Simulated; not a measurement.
Read the following structure.

```
CELL_PARAMETERS angstrom
3.76900 0.00000 0.00000
0.00000 3.76900 0.00000
0.00000 0.00000 3.76900
ATOMIC_POSITIONS crystal
Tl 0.00000 0.00000 0.00000
Cl 0.50000 0.50000 0.50000
```

Question: Describe what this structure looks like.

Answer: The structure is one of TlCl. It belongs to space group Pm-3m (No. 221) and has a primitive cubic lattice. The prototype is caesium chloride (CsCl, B2) type. The cell has 2 atoms, namely 1 Tl, 1 Cl. The Tl atoms are each bonded to eight Cl in a cubic arrangement at 3.26 Å. Each Cl has eight Tl in a cubic arrangement at 3.26 Å. The bonds build a three-dimensional framework.

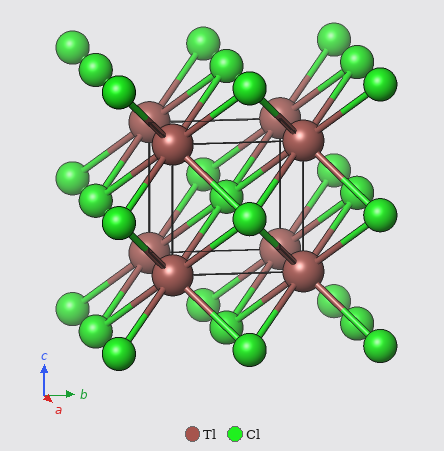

Drawn in the ball-and-stick manner and seen slightly off an axis. Thin lines show the conventional unit cell, with boundary atoms drawn in all their periodic places. The bonded neighbours beyond the faces are included. Colours: thallium brown, chlorine green.

It goes back to a structure as deposited in the Crystallography Open Database. The cell was then strained or its atoms displaced on purpose. It was run through an electronic-structure code as a DFT input.

Cost: the run behind this (2 atoms in its input) needed 5.6 s (wall time) on one thread (processor not recorded). The program was a development build.
